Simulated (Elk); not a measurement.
# A series of single points on BeS

System: BeS (F-43m, 2 atoms in the cell).
Method: Kohn-Sham DFT of a periodic cell, LDA, APW+lo converged, no spin polarisation (Elk 11.2.3 (patched build)).

The 7 runs differ only in the geometry, by an even scaling of the cell at fixed fractional positions. The structure derives from an entry of the Crystallography Open Database.

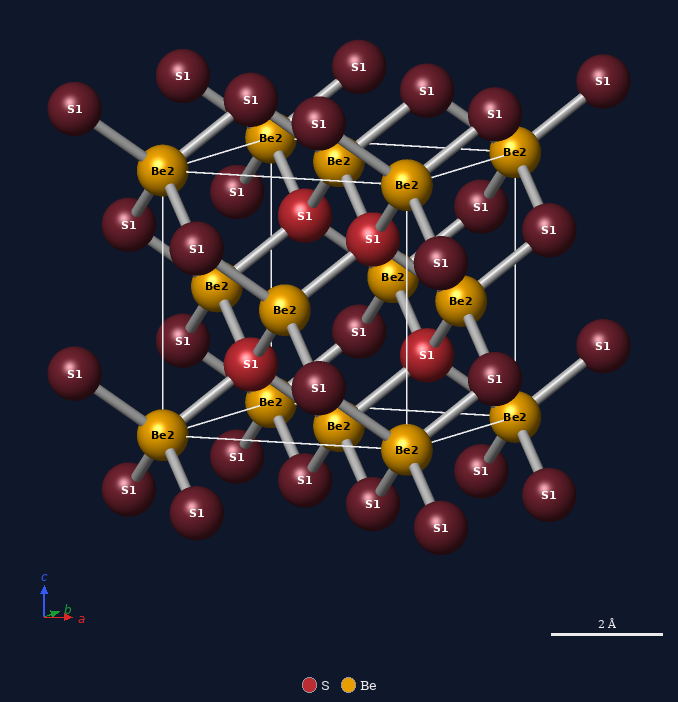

Figure 1. The structure of run 4 (ball-and-stick view of the cell 4 times as large as that of the calculation, set on its symmetry axes, seen slightly off an axis; neighbours outside the cell are drawn fainter; atoms are numbered from 1 in the order of the input). An atom can appear more than once, as a periodic image.

### Input of run 4
```
tasks
  0

xctype
  3

rgkmax
  10.0

gmaxvr
  20.0

lmaxapw
  10

lmaxo
  8

nrmtscf
  1.5

nxlo
  2

lorbcnd
  .true.

nempty
  8

epspot
  1e-06

epsengy
  1e-05

maxscl
  120

stype
  3

swidth
  0.001837466

tforce
  .true.

sppath
  './'

avec
  0.00000000000 4.58258585222 4.58258585222
  4.58258585222 0.00000000000 4.58258585222
  4.58258585222 4.58258585222 0.00000000000

atoms
  2
  'S.in'
  1
  0.7500000000 0.7500000000 0.7500000000   0.000 0.000 0.000
  'Be.in'
  1
  0.0000000000 0.0000000000 0.0000000000   0.000 0.000 0.000

ngridk
  9 9 9
```

Command:
```bash
OMP_NUM_THREADS=2 elk
```

Lattice vectors (Å) and fractional positions of run 4:
```
   0.000000    2.425000    2.425000
   2.425000    0.000000    2.425000
   2.425000    2.425000    0.000000
S   0.750000  0.750000  0.750000
Be  0.000000  0.000000  0.000000
```

Run 5 has the same physical settings and fractional positions; its lattice vectors (Å) are:
```
   0.000000    2.441060    2.441060
   2.441060    0.000000    2.441060
   2.441060    2.441060    0.000000
```

### Results, with one run withheld

| run | volume per atom (Å³) | free energy per atom, from the lowest run given (meV) | gap on the mesh (eV) |
| --- | --- | --- | --- |
| 1 | 13.405 | 3.43 | 2.86 |
| 2 | 13.690 | 0.00 | 2.91 |
| 3 | 13.975 | 0.48 | 2.95 |
| 4 | 14.261 | 4.48 | 2.99 |
| 5 | 14.546 | ? | ? |
| 6 | 14.831 | 21.81 | 3.07 |
| 7 | 15.116 | 34.55 | 3.10 |

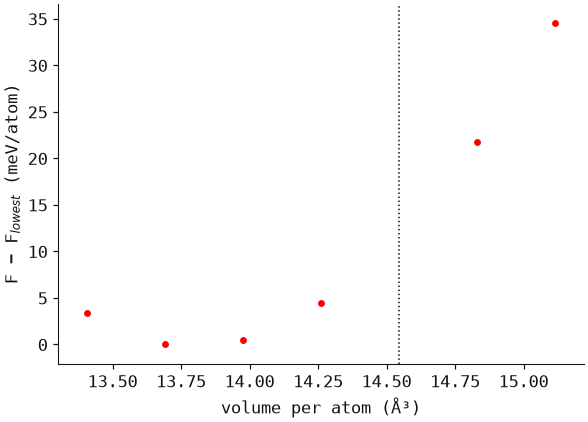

Figure 2. Free energy per atom of the runs given; the dotted line marks run 5.

Estimate the energy of run 5 from the others.

A cubic polynomial in V^(−2/3) (the Birch–Murnaghan form), fitted to the 6 runs given, misses them by at most 0.01 meV per atom. With x = V^(−2/3) − 0.17060 Å⁻², it reads F = 3.2049 − 2133.2 x + 3.2942e+05 x² − 2.3725e+05 x³ (meV per atom). At run 5 it gives 11.70 meV per atom, and the run itself gives 11.70. The fit has its minimum at 13.796 Å³ per atom, where V d²F/dV² gives 102 GPa: the bulk modulus at this level, since symmetry fixes the shape and the positions. The gap on the mesh goes, without turning, from 2.86 eV in run 1 to 3.10 eV in run 7; run 5 has 3.03 eV. These are gaps of this functional on this mesh, which can miss the band edges; they aren't the measured gap.

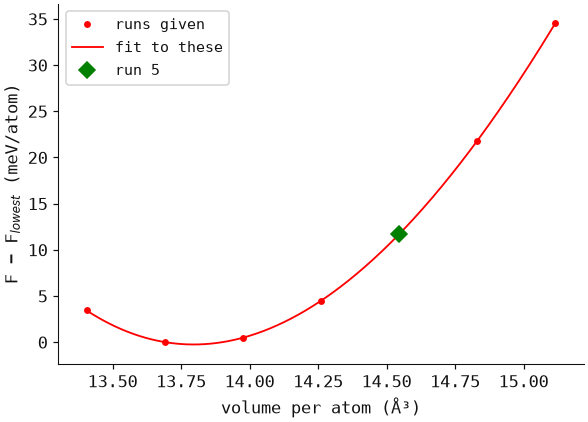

Figure 3. The fit and the withheld run.

### End of the output (run 5)
```
[...]
 core                        :    12.00000000
 valence                     :    8.000000000
 interstitial                :    3.230881710
 muffin-tins (core leakage)
  species : 1 (S)
   atom 1                    :    14.14101900     (  0.2090262491E-03)
  species : 2 (Be)
   atom 1                    :    2.628099290     (  0.2541998934E-02)
 total in muffin-tins        :    16.76911829
 total calculated charge     :    19.99726468
 total charge                :    20.00000000
 error                       :   0.2735324263E-02

┌──────────────────────────────┐
│ Self-consistent loop stopped │
└──────────────────────────────┘

Warning : core states of species 1 leak from the muffin-tin :   0.2090262491E-03

Warning : core states of species 2 leak from the muffin-tin :   0.2541998934E-02

Wrote STATE.OUT

Forces :
 species :    1 (S)
  atom :    1
   Hellmann-Feynman          :     0.00000000   -0.00000000   -0.00000000
   IBS                       :    -0.00000000    0.00000000    0.00000000
   total force               :     0.00000000    0.00000000   -0.00000000
   total magnitude           :     0.00000000
 species :    2 (Be)
  atom :    1
   Hellmann-Feynman          :     0.00000000   -0.00000000    0.00000000
   IBS                       :    -0.00000000    0.00000000   -0.00000000
   total force               :    -0.00000000    0.00000000    0.00000000
   total magnitude           :     0.00000000
```

The program warns: core states of species 1 leak from the muffin-tin; core states of species 2 leak from the muffin-tin.

Cost: 7 timed runs behind this (LDA equation of state; inputs of 2 atoms) took 4.5 to 6 min of wall time each (median 5.2 min), on 2 threads of Arm Neoverse N1. The hosts were shared with other jobs.
